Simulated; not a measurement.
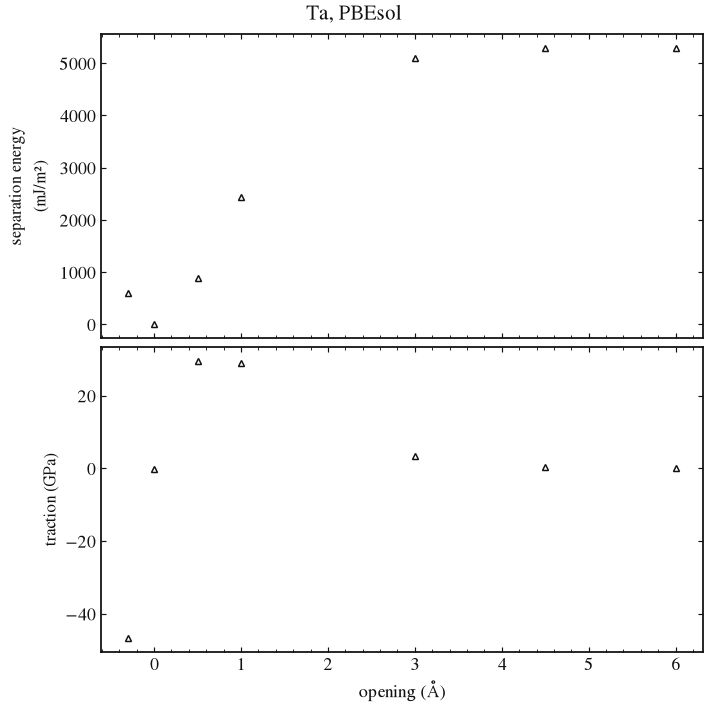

The figure shows the separation energy and traction against opening for Ta, space group Im-3m (No. 229).

Starting cell:
```yaml
crystal:
  lattice:
    - [-1.64026, 1.64026, -1.64026]
    - [-1.64026, -1.64026, 1.64026]
    - [0.00000, 6.56104, 6.56104]
  atoms:
    - { symbol: Ta, position: [0.00000, 0.00000, 0.87500] }
    - { symbol: Ta, position: [0.50000, 0.50000, 0.12500] }
    - { symbol: Ta, position: [0.00000, 0.00000, 0.37500] }
    - { symbol: Ta, position: [0.50000, 0.50000, 0.62500] }
```

Calculation: rigid opening of a crystal across a plane by lengthening cell vector c along the normal, one cut a cell, unrelaxed, by plane-wave density functional theory with PAW datasets, free energies less that of the undisturbed cell; scalar-relativistic. Level: PBEsol, no spin polarisation.

```csv
setting,value
wave cutoff,420 eV
k mesh,22×22×7
occupations,Gaussian
smearing width,0.15 eV
k shift,"(0, 0, 0) (mesh steps)"
start,relaxed
height of the cut,0 (fraction of cell vector c)
```

The points at opening 0.25 Å, 1.50 Å and 2.00 Å are left out of the plot. What values does the calculation give there?

| opening (Å) | separation energy (mJ/m²) | traction (GPa) |
| --- | --- | --- |
| 0.25 | 257.9 | 19.51 |
| 1.50 | 3648.9 | 19.56 |
| 2.00 | 4414.6 | 11.57 |

Run times: 10 of the runs behind this (PBEsol single point; inputs of 4 atoms) needed 21 to 59 s of wall time each (median 30 s), on 2 threads of Arm Neoverse V2. Launch command: `dft run input.yaml --threads 2 --pin off --max-ram 5120MiB --backend cpu --events-out ev --progress --plain --runs-dir out`. The hosts were shared, and the program was a development build.
